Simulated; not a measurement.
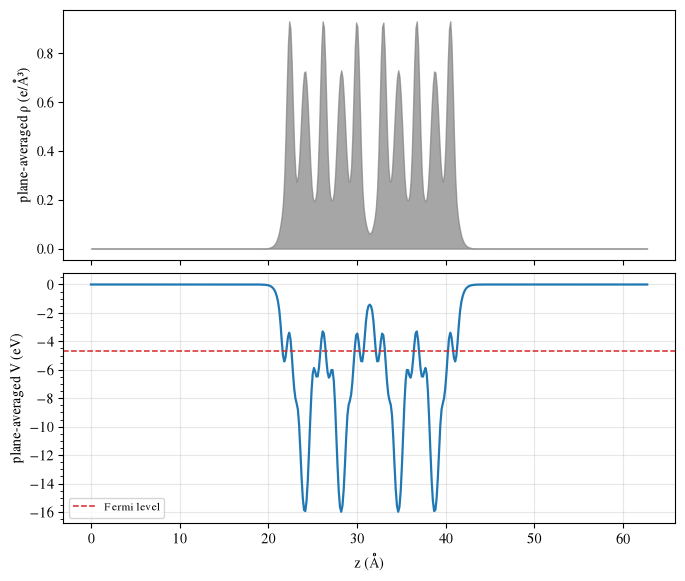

Figure. Bi2Te3 (slab). Plane average of the electrostatic potential (local pseudopotential plus Hartree) felt by an electron and of the valence electron density across the slab.

All numbers below come from an electronic-structure code, DFT PBE+D3(BJ), scalar-relativistic, plane waves, PAW.

Core electrons are frozen (PAW), and the valence fields are smoothed inside the atomic spheres.

**How far above the Fermi level of the calculation is the vacuum level?**

4.7 eV. The slab has a gap, so where the Fermi level lies in it, or at its edge, is a convention, and this isn't a work function in the metallic sense.

**What are the slab's thickness and the vacuum gap?**

The outermost nuclei are 18.1 Å apart, in 10 atomic planes; the rest of the cell's height, 44.8 Å, is vacuum.

The PBE+D3(BJ) relaxation behind this (10 atoms in its input) took 65 s of wall time on 4 threads of AMD EPYC 9R45 (Zen 5), with a peak memory of 3.3 GiB. The host was shared, and the program was a development build.
